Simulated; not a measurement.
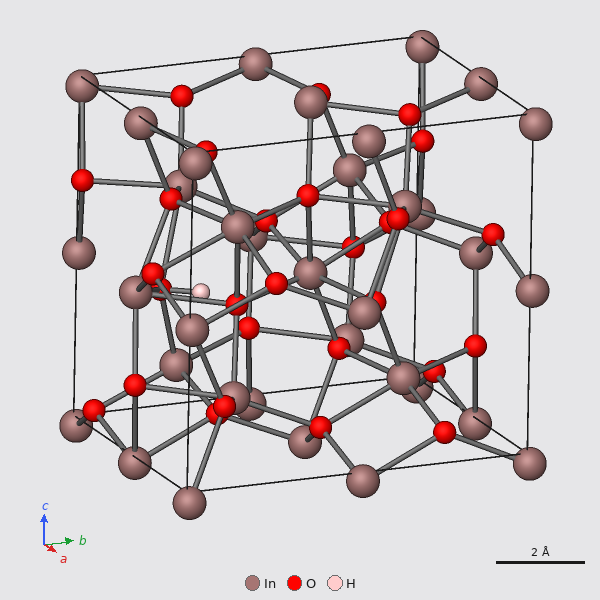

The crystal in a ball-and-stick representation, seen slightly off an axis. Thin lines show the supercell, with boundary atoms drawn in all their periodic places. The host is In$_{2}$O$_{3}$, in a cell of 40 sites, and the cell carries a charge of +1.

**Describe the defect.**

An interstitial hydrogen atom. It is bonded to one O at about 1.0 Å. Some metal-metal contacts may not be counted.

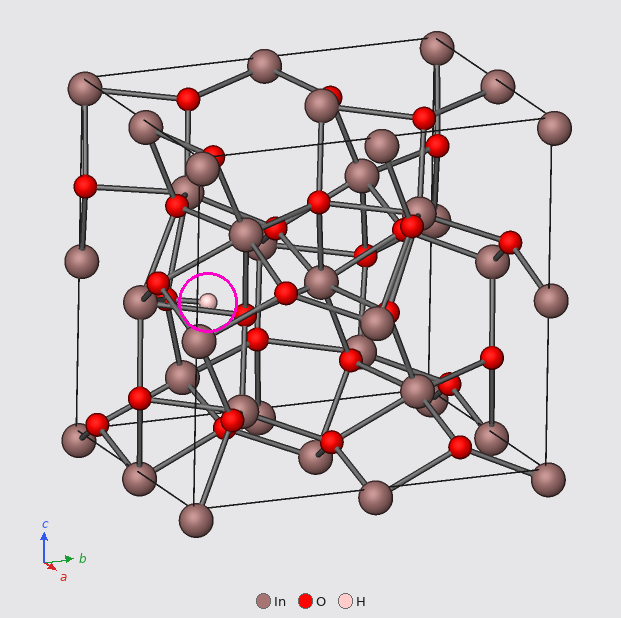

The same cell with a ring at the defect's site.

The atoms were relaxed in the host's cell with DFT PBE, scalar-relativistic, plane waves, PAW.

Timing: the PBE relaxation behind this (41 atoms in its input) took 3.3 min of wall time on 8 threads of Arm Neoverse V1, with a peak memory of 2.4 GiB. The machine was shared, so the time is rough. The program was a development build.
